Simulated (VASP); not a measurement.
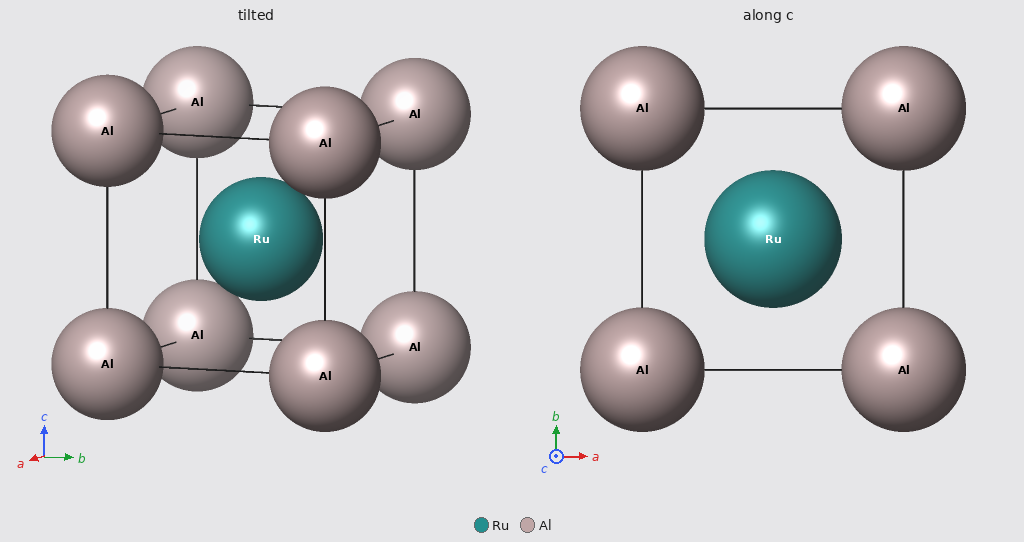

AlRu, caesium chloride (CsCl, B2) type, space group Pm-3m (No. 221), a = 2.992 Å, b = 2.992 Å, c = 2.992 Å, α = 90.00°, β = 90.00°, γ = 90.00°. A spheres-only picture of a crystal structure, seen slightly off an axis and along the c axis. The lines enclose the conventional unit cell; boundary atoms appear with their images. This one geometry was run with eight functionals. The cell is a structure as deposited in the Crystallography Open Database.

Alike in all runs: VASP 6.6.1; cutoff 520 eV; k mesh 9 × 9 × 9 on the run's cell of 2 atoms; occupations fermi-dirac, width 0.05 eV; no spin polarisation; no spin-orbit coupling. LDA runs use LDA potentials, the others PBE ones. All runs are metallic. One further level without a band path is left out.

```tsv
level	pressure (GPa)
revPBE	5.0
r2SCAN	-1.9
BLYP	?
LAK	3.0
LDA	-7.8
PW91	3.0
rSCAN	-2.3
SCAN	-5.6
```

**Fill in the row of BLYP.**

Pressure 9.6 GPa. That is the highest pressure of all.

**Order the levels by the equilibrium volume that these pressures point to, smallest first.**

LDA (-7.8 GPa), SCAN (-5.6 GPa), rSCAN (-2.3 GPa), r2SCAN (-1.9 GPa), LAK and PW91 (3.0 GPa), revPBE (5.0 GPa), BLYP (9.6 GPa). A higher pressure at one volume points to a larger equilibrium volume, as long as the bulk moduli are alike; rows a few tenths of a GPa apart can't be told apart.

Caveat: rows whose functional differs from that of their potentials carry a shift in pressure and volume, which can reorder them.

Cost: 8 timed runs behind this (inputs of 2 atoms) took 31 to 83 s of wall time each (median 47 s), on one MPI rank of various AMD EPYC and Intel Xeon processors. Among them: BLYP band structure, 31 s; revPBE band structure, 38 s; PW91 band structure, 46 s; LDA band structure, 48 s; rSCAN band structure, 75 s; SCAN band structure, 83 s. Launch command: `mpirun -np 1 vasp_std > vasp.out`. This isn't a like-for-like benchmark. The hosts were shared with other jobs, which can slow a run.
